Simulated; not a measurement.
**CsPbF₃: density, localisation and related maps**

Input

```
crystal:
  lattice:
    - [4.9048980065, 0.0, 0.0]
    - [0.0, 4.9048980065, 0.0]
    - [0.0, 0.0, 4.9048980065]
  atoms:
    - { symbol: Cs, position: [0.5, 0.5, 0.5] }
    - { symbol: Pb, position: [0.0, 0.0, 0.0] }
    - { symbol: F, position: [0.0, 0.5, 0.0] }
    - { symbol: F, position: [0.0, 0.0, 0.5] }
    - { symbol: F, position: [0.5, 0.0, 0.0] }
kpoints:
  mp_grid: { grid: [6, 6, 6] }
hamiltonian:
  xc: r2scan
scf:
  occupations: { method: fermi_dirac, width: 0.02 }
relax:
  f_tol: 0.005
  cell: {}
output:
  write_density: true
  write_potential: true
  elf: true
  volumetric_format: npy
```

Launched as:

```sh
dft run input.yaml --threads 2 --pin off --max-ram 20275MiB --backend cpu --events-out ev --progress --plain --runs-dir out
```

Below, planes, directions and counts refer to the conventional cell (a = 4.83 Å, b = 4.83 Å, c = 4.83 Å, α = 90.00°, β = 90.00°, γ = 90.00°).

The fields are those of the relaxed geometry.

Space group Pm-3m; a cell that goes back to a database of computed crystals (as listed there, or changed since), not necessarily the ambient phase; started from the database structure prototype, which need not be the ambient phase.

The calculation used an electronic-structure code, DFT, r2SCAN, plane waves, PAW.

Core electrons are frozen (PAW), and the valence fields are smoothed inside the atomic spheres.

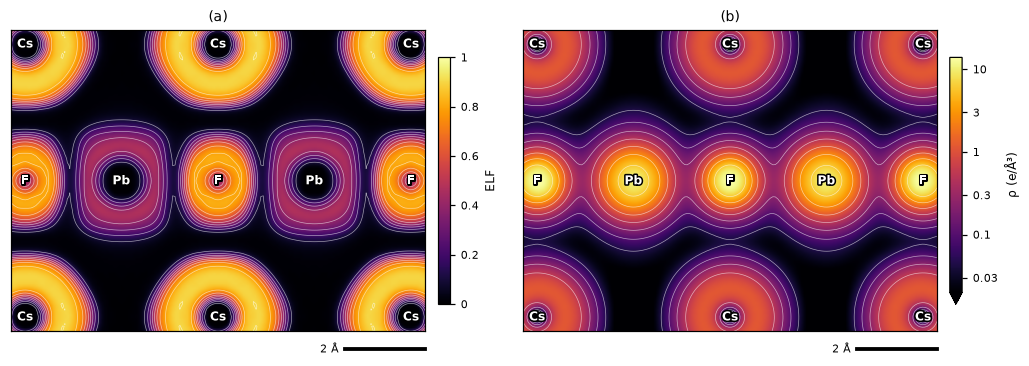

Figure 1. (a) electron localisation function; (b) valence pseudo-density on the (110) plane of the conventional cell.

**What do the fields say about this system?**

Atoms in the plane: Cs, Pb and F.
Pb–F (2.42 Å): the density is about 0.34 e/Å³ at the midpoint; the ELF is about 0.15 at the midpoint: no localised pair shows between them.
Cs–F (3.42 Å): the density is about 0.06 e/Å³ at the midpoint, with its minimum of 0.04 e/Å³ about 1.9 Å from Cs; the ELF is about 0.05 at the midpoint: a closed-shell, largely ionic contact.
Between the atoms the lowest density in this plane is 0.008 e/Å³.
The features right at Cs lie inside the PAW spheres, where the map follows smoothed inner orbitals and isn't to be read closely.

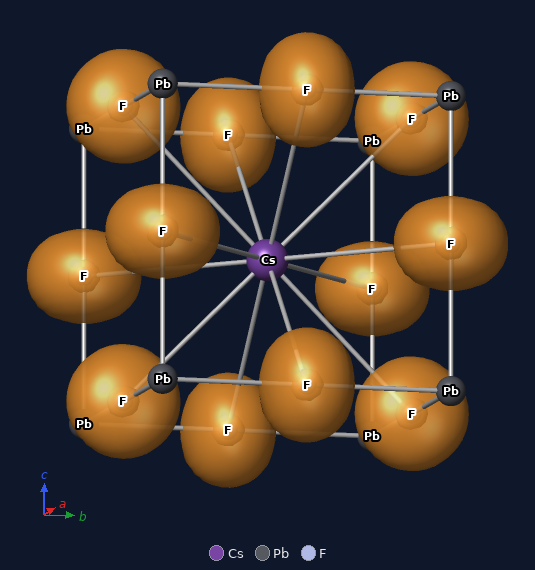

Figure 2. Isosurface of the electron localisation function at 0.65 (orange), seen at an oblique angle. Core shells and regions of very low density are left out. Sticks mark near contacts.

**What do the ELF domains correspond to?**

At this value the surface marks out three regions wrapped around F (the valence shell of each), counted in one cell of 5 atoms. Any copies at cell faces, edges or corners count once.

**Does the calculation give a band gap?**

It is gapped, with a Kohn–Sham gap of 3.2 eV at the computed k-points (the band edges may lie off the mesh, which would make the gap smaller).

The r2SCAN relaxation behind this (5 atoms in its input) took 13 s of wall time on 2 threads of AMD EPYC 7R13 (Zen 3), with a peak memory of 0.86 GiB. The host was shared, and the program was a development build.
